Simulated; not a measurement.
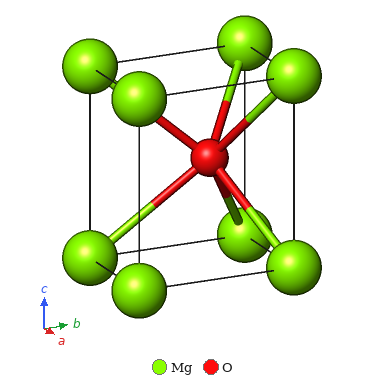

System: MgO, space group P-6m2 (No. 187). The picture shows the cell.

Starting cell:
```yaml
crystal:
  lattice:
    - [2.93802, 0.00000, 0.00000]
    - [-1.46901, 2.54440, 0.00000]
    - [0.00000, 0.00000, 2.67968]
  atoms:
    - { symbol: Mg, position: [0.00000, 0.00000, 0.00000] }
    - { symbol: O, position: [0.33333, 0.66667, 0.50000] }
```

Computed with an electronic-structure code: homogeneous strain of a crystal along one Voigt pattern with engineering shear, fractional coordinates fixed, by plane-wave density functional theory with PAW datasets, free energies less that of the undisturbed cell; scalar-relativistic. Level: LDA, no spin polarisation.

wave cutoff 420 eV; k mesh 9×9×8; occupations Gaussian; smearing width 0.05 eV; k shift (0, 0, 0) (mesh steps); start as given; strain pattern (0, 1, 0, 0, 0, 0) (xx yy zz yz xz xy with engineering shear).

What does the calculation give for the energy change and tensile stress summed over the strain pattern against strain? The strain takes the values −0.0600, −0.0450, −0.0300, −0.0150, 0.0000, 0.0150, 0.0300, 0.0450, 0.0525, 0.0600.

The energy falls towards negative values, so the start isn't a stationary minimum along this path. The energy change is 3.52 meV/atom at strain −0.0600 and 64.14 meV/atom at 0.0600; the lowest computed point is at strain −0.0300 (−7.94 meV/atom), in a single well. The tensile stress summed over the strain pattern rises from −11.8 GPa at strain −0.0600 to 24.5 GPa at 0.0600, and changes sign near −0.028. The slope of stress against strain at the start, which at zero pressure is the clamped-ion constant C22, is 299 GPa.

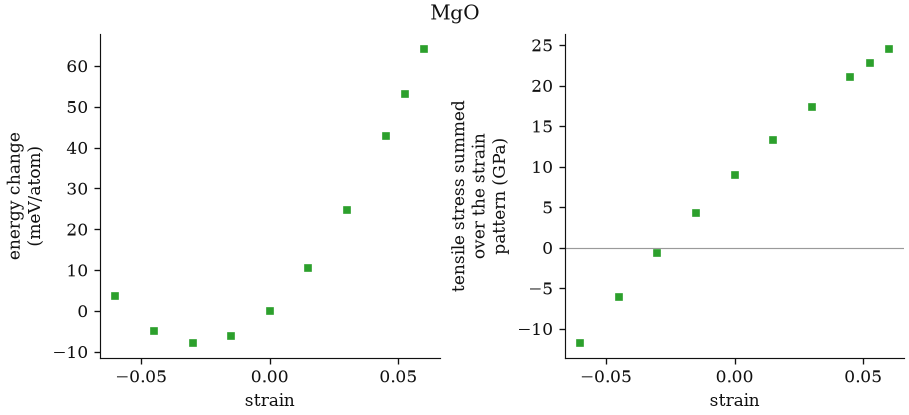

Caveats: odd k mesh can miss points on the zone edge; reference crystal is not relaxed.

Timing: 10 of the runs behind this (LDA single point; inputs of 2 atoms) needed 1.4 to 4.5 s of wall time each (median 3.1 s), on one thread (processor not recorded). The program was a development build.
